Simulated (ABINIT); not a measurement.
## Run report: MoTe$_{2}$, band-structure run (part 2 of 2)

Continued. System: MoTe$_{2}$ (P-3m1, 6 atoms in the cell). Method: Kohn-Sham DFT of a periodic cell, PBEsol, JTH PAW PBE v2.0 (ABINIT 10.8.3); cutoff 408.17 eV, 9×9×2 k-mesh, fermi-dirac of 0.05 eV. The structure derives from a Materials Project entry. The run did not end well.

Geometry of the input (Å; fractional positions):
```
3.5604  0.0000  0.0000
-1.7802  3.0834  0.0000
0.0000  0.0000  24.8113
Te 0.3333  0.6667  0.2236
Te 0.6667  0.3333  0.9206
Te 0.6667  0.3333  0.7764
Te 0.3333  0.6667  0.0794
Mo 0.6667  0.3333  0.1515
Mo 0.3333  0.6667  0.8485
```

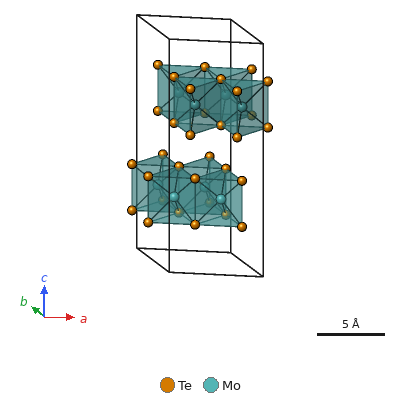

The input geometry (polyhedral view of the 2 × 2 repeat of the cell, with the vacuum cut short, seen slightly off an axis; polyhedra are completed across the faces of the cell). An atom can appear more than once, as a periodic image.

The program's output, continued:
```
     iter   Etot(hartree)      deltaE(h)  residm     nres2
 ETOT  1  -170.72035879495    -1.707E+02 3.331E-01 1.166E+01
 ETOT  2  -171.12421647145    -4.039E-01 1.397E-02 8.145E+00
 ETOT  3  -171.08810317318     3.611E-02 7.379E-03 1.005E+00
 ETOT  4  -171.08495862119     3.145E-03 6.287E-03 9.708E-02
 ETOT  5  -171.08420046708     7.582E-04 2.762E-03 1.551E-02
 ETOT  6  -171.08390389698     2.966E-04 8.204E-04 5.059E-03
 ETOT  7  -171.08376105333     1.428E-04 2.756E-04 1.676E-03
 ETOT  8  -171.08369994305     6.111E-05 7.250E-04 8.622E-04
 ETOT  9  -171.08367823677     2.171E-05 3.609E-04 5.580E-04
 ETOT 10  -171.08366117165     1.707E-05 5.365E-04 4.123E-04
 ETOT 11  -171.08362971322     3.146E-05 4.056E-04 2.948E-04
 ETOT 12  -171.08358437774     4.534E-05 3.627E-04 2.239E-04
 ETOT 13  -171.08355080116     3.358E-05 3.574E-04 1.835E-04
 ETOT 14  -171.08354460702     6.194E-06 2.905E-04 1.635E-04
 ETOT 15  -171.08353683539     7.772E-06 2.538E-04 1.474E-04
 ETOT 16  -171.08351846697     1.837E-05 2.160E-04 1.185E-04
 ETOT 17  -171.08351880502    -3.380E-07 1.552E-04 1.184E-04
 ETOT 18  -171.08350422912     1.458E-05 1.488E-04 9.595E-05
 ETOT 19  -171.08349178433     1.244E-05 8.781E-05 7.610E-05
 ETOT 20  -171.08347345862     1.833E-05 9.956E-05 4.990E-05
 ETOT 21  -171.08346735954     6.099E-06 4.791E-05 3.250E-05
 ETOT 22  -171.08346755299    -1.935E-07 6.102E-05 3.246E-05
 ETOT 23  -171.08346767453    -1.215E-07 2.500E-05 3.807E-05
 ETOT 24  -171.08346802265    -3.481E-07 3.641E-05 3.144E-05
 ETOT 25  -171.08346692270     1.100E-06 1.353E-05 2.325E-05
 ETOT 26  -171.08348463221    -1.771E-05 2.247E-05 1.441E-06
 ETOT 27  -171.08348887696    -4.245E-06 9.591E-06 1.009E-06
 ETOT 28  -171.08349169381    -2.817E-06 1.962E-05 9.014E-08
 ETOT 29  -171.08349182245    -1.286E-07 9.449E-06 4.266E-08
 ETOT 30  -171.08349167744     1.450E-07 1.789E-05 3.638E-08
 ETOT 31  -171.08349173686    -5.942E-08 9.240E-06 2.516E-08
 ETOT 32  -171.08349176272    -2.586E-08 1.612E-05 1.257E-08
 ETOT 33  -171.08349183012    -6.740E-08 8.945E-06 6.079E-09
 ETOT 34  -171.08349185001    -1.989E-08 1.439E-05 3.910E-09
 ETOT 35  -171.08349188089    -3.088E-08 8.600E-06 6.069E-10

 At SCF step   35       nres2   =  6.07E-10 < tolvrs=  1.00E-09 =>converged.

 Cartesian components of stress tensor (hartree/bohr^3)
  sigma(1 1)=  4.67524478E-05  sigma(3 2)=  0.00000000E+00
  sigma(2 2)=  4.67524481E-05  sigma(3 1)=  0.00000000E+00
  sigma(3 3)=  9.24883005E-06  sigma(2 1)= -1.24564241E-13

--- !ResultsGS
iteration_state: {dtset: 1, }
comment   : Summary of ground state results
lattice_vectors:
- [  6.7281653,   0.0000000,   0.0000000, ]
- [ -3.3640826,   5.8267621,   0.0000000, ]
- [  0.0000000,   0.0000000,  46.8864908, ]
lattice_lengths: [   6.72817,    6.72817,   46.88649, ]
lattice_angles: [ 90.000,  90.000, 120.000, ] # degrees, (23, 13, 12)
lattice_volume:   1.8381107E+03
convergence: {deltae: -3.088E-08, res2:  6.069E-10, residm:  8.600E-06, diffor: null, }
etotal    :  -1.71083492E+02
entropy   :   0.00000000E+00
fermie    :  -1.36915659E-01
cartesian_stress_tensor: # hartree/bohr^3
- [  4.67524478E-05,  -1.24564241E-13,   0.00000000E+00, ]
- [ -1.24564241E-13,   4.67524481E-05,   0.00000000E+00, ]
- [  0.00000000E+00,   0.00000000E+00,   9.24883005E-06, ]
pressure_GPa:  -1.0077E+00
xred      :
- [  3.3333E-01,   6.6667E-01,   2.2364E-01, Te]
- [  6.6667E-01,   3.3333E-01,   9.2063E-01, Te]
- [  6.6667E-01,   3.3333E-01,   7.7636E-01, Te]
- [  3.3333E-01,   6.6667E-01,   7.9371E-02, Te]
- [  6.6667E-01,   3.3333E-01,   1.5154E-01, Mo]
- [  3.3333E-01,   6.6667E-01,   8.4846E-01, Mo]
cartesian_forces: # hartree/bohr
- [  1.20061493E-28,  -1.00895523E-27,  -5.11278463E-04, ]
- [  7.60389453E-28,   1.92548709E-28,   7.23120223E-04, ]
- [  2.80143483E-28,  -5.46838332E-28,   5.11278463E-04, ]
- [  6.80348458E-28,   1.46337019E-28,  -7.23120223E-04, ]
- [ -1.24063542E-27,   7.93300680E-28,   2.14695261E-04, ]
- [ -6.00307463E-28,   4.23607159E-28,  -2.14695261E-04, ]
force_length_stats: {min:   2.14695261E-04, max:   7.23120223E-04, mean:   4.83031316E-04, }
...

 Integrated electronic density in atomic spheres:
 ------------------------------------------------
 Atom  Sphere_radius  Integrated_density
    1        2.31107          3.16486032
    2        2.31107          3.17825942
    3        2.31107          3.16486032
    4        2.31107          3.17825942
    5        2.20740         11.25401917
    6        2.20740         11.25401917

================================================================================

 ----iterations are completed or convergence reached----

 Mean square residual over all n,k,spin=   30.173E-09; max=  86.005E-07
 reduced coordinates (array xred) for    6 atoms
       0.333333333333      0.666666666667      0.223639480001
       0.666666666667      0.333333333333      0.920628860001
       0.666666666667      0.333333333333      0.776360519999
       0.333333333333      0.666666666667      0.079371139999
       0.666666666667      0.333333333333      0.151541490001
       0.333333333333      0.666666666667      0.848458509999
 rms dE/dt=  1.4242E-02; max dE/dt=  3.3905E-02; dE/dt below (all hartree)
    1       0.000000000000      0.000000000000      0.023972052932
    2      -0.000000000000     -0.000000000000     -0.033904569676
    3       0.000000000000      0.000000000000     -0.023972052932
    4       0.000000000000     -0.000000000000      0.033904569676
    5       0.000000000000     -0.000000000000     -0.010066307357
    6       0.000000000000     -0.000000000000      0.010066307357

 cartesian coordinates (angstrom) at end:
    1      0.00000000003333     2.05559312813333     5.54877782130000
    2      1.78019586886667     1.02779656406667    22.84196421849999
    3      1.78019586886667     1.02779656406667    19.26248457870000
    4      0.00000000003333     2.05559312813333     1.96929818150000
    5      1.78019586886667     1.02779656406667     3.75993567290000
    6      0.00000000003333     2.05559312813333    21.05132672710000

 cartesian forces (hartree/bohr) at end:
    1      0.00000000000000    -0.00000000000000    -0.00051127846287
    2      0.00000000000000     0.00000000000000     0.00072312022326
    3      0.00000000000000    -0.00000000000000     0.00051127846287
    4      0.00000000000000     0.00000000000000    -0.00072312022326
    5     -0.00000000000000     0.00000000000000     0.00021469526064
    6     -0.00000000000000     0.00000000000000    -0.00021469526064
 frms,max,avg= 3.0375476E-04 7.2312022E-04   0.000E+00  0.000E+00  0.000E+00 h/b

 cartesian forces (eV/Angstrom) at end:
    1      0.00000000000000    -0.00000000000000    -0.02629099563454
    2      0.00000000000000     0.00000000000000     0.03718433693914
    3      0.00000000000000    -0.00000000000000     0.02629099563454
    4      0.00000000000000     0.00000000000000    -0.03718433693914
    5     -0.00000000000000     0.00000000000000     0.01104007418716
    6     -0.00000000000000     0.00000000000000    -0.01104007418716
 frms,max,avg= 1.5619698E-02 3.7184337E-02   0.000E+00  0.000E+00  0.000E+00 e/A
 length scales=  1.889726125908  1.889726125908  1.889726125908 bohr
              =  1.000000000000  1.000000000000  1.000000000000 angstroms
 Fermi (or HOMO) energy (eV) =  -3.72566   Average Vxc (eV)=  -6.34048
 Eigenvalues (   eV  ) for nkpt=  24  k points:
 kpt#   1, nband= 32, wtk=  0.00617, kpt=  0.0000  0.0000  0.0000 (reduced coord)
 -64.88758  -64.88758  -39.05000  -39.05000  -38.94876  -38.94876  -38.94876  -38.94876
 -16.89797  -16.84206  -15.93355  -15.84169   -9.42241   -9.08602   -6.33599   -5.97267
  -5.97267   -5.97056   -5.97056   -5.52792   -5.17099   -5.17099   -5.16500   -5.16500
  -4.75548   -4.34240   -1.22721   -1.22720   -1.20575   -1.20575   -0.95681   -0.95114
 prteigrs : prtvol=0 or 1, do not print more k-points.

--- !EnergyTerms
iteration_state     : {dtset: 1, }
comment             : Components of total free energy in Hartree
kinetic             :  2.92241788555380E+01
hartree             :  3.93125174854166E+02
xc                  : -2.38412296036462E+01
Ewald energy        :  2.37534324889092E+02
psp_core            :  1.40338404290066E+01
local_psp           : -8.32798380721579E+02
PAW spherical_terms :  1.16385882063039E+01
internal            : -1.71083503091118E+02
'-kT*entropy'       : -1.56410568115047E-07
total_energy        : -1.71083503247529E+02
total_energy_eV     : -4.65541928718405E+03
...

--- !EnergyTermsDC
iteration_state     : {dtset: 1, }
comment             : '"Double-counting" decomposition of free energy'
band_energy         : -3.81061193099012E+01
Ewald energy        :  2.37534324889092E+02
psp_core            :  1.40338404290066E+01
xc_dc               : -3.94850973114387E+02
PAW spherical_terms :  1.03054353817086E+01
internal            : -1.71083491724480E+02
'-kT*entropy'       : -1.56410568115047E-07
total_energy_dc     : -1.71083491880891E+02
total_energy_dc_eV  : -4.65541897788208E+03
...

--- !EnergyTermsWithPAWCore
iteration_state     : {dtset: 1, }
comment             : 'Components of total free energy, including PAW core contributions'
Total energy        : -3.52606998039811E+04
Total energy DC     : -3.52606997926144E+04
Total energy (eV)   : -9.59492521669716E+05
Total energy DC (eV): -9.59492521360414E+05
...

 Cartesian components of stress tensor (hartree/bohr^3)
  sigma(1 1)=  4.67524478E-05  sigma(3 2)=  0.00000000E+00
  sigma(2 2)=  4.67524481E-05  sigma(3 1)=  0.00000000E+00
  sigma(3 3)=  9.24883005E-06  sigma(2 1)= -1.24564241E-13

-Cartesian components of stress tensor (GPa)         [Pressure= -1.0077E+00 GPa]
- sigma(1 1)=  1.37550450E+00  sigma(3 2)=  0.00000000E+00
- sigma(2 2)=  1.37550451E+00  sigma(3 1)=  0.00000000E+00
- sigma(3 3)=  2.72109975E-01  sigma(2 1)= -3.66480649E-09

================================================================================
== DATASET  2 ==================================================================

--- !DatasetInfo
iteration_state: {dtset: 2, }
dimensions: {natom: 6, nkpt: 359, mband: 38, nsppol: 1, nspinor: 1, nspden: 1, mpw: 5138, }
cutoff_energies: {ecut:  15.0, pawecutdg:  30.0, }
electrons: {nelect:   5.20000000E+01, charge:   0.00000000E+00, occopt:   3.00000000E+00, tsmear:   1.83746611E-03, }
meta: {optdriver: 0, ionmov: 0, optcell: 0, iscf: -2, paral_kgb: 0, }
...

 mkfilename : getden/=0, take file _DEN from output of DATASET   1.

 Real(R)+Recip(G) space primitive vectors, cartesian coordinates (Bohr,Bohr^-1):
 R(1)=  6.7281653  0.0000000  0.0000000  G(1)=  0.1486289  0.0858110  0.0000000
 R(2)= -3.3640826  5.8267621  0.0000000  G(2)=  0.0000000  0.1716219  0.0000000
 R(3)=  0.0000000  0.0000000 46.8864908  G(3)=  0.0000000  0.0000000  0.0213281
 Unit cell volume ucvol=  1.8381107E+03 bohr^3
 Angles (23,13,12)=  9.00000000E+01  9.00000000E+01  1.20000000E+02 degrees

 Coarse grid specifications (used for wave-functions):

 getcut: wavevector=  0.0000  0.0000  0.0000  ngfft=  24  24 180
         ecut(hartree)=     15.000   => boxcut(ratio)=   2.04599

 Fine grid specifications (used for densities):

 getcut: wavevector=  0.0000  0.0000  0.0000  ngfft=  36  36 240
         ecut(hartree)=     30.000   => boxcut(ratio)=   2.07605
--------------------------------------------------------------------------------

================================================================================
```

Outcome:

- outcome: stopped at the time limit
- space group (tolerance 0.01 Å): P-3m1 (164)
- electrons treated: 52
- free energy: −4655.4190 eV
- Fermi energy: −3.726 eV
- gap on the k-point mesh: 1.02 eV
- pressure: −1.01 GPa
- largest force (length of the vector): 0.037 eV/Å
- hardware: 1 thread of Arm Neoverse V1, 24 GiB of memory available, shared host
- wall time: 31 min
- peak memory: 1.3 GiB

Diagnosis:

The run was cut off by its time limit, so the output is incomplete.
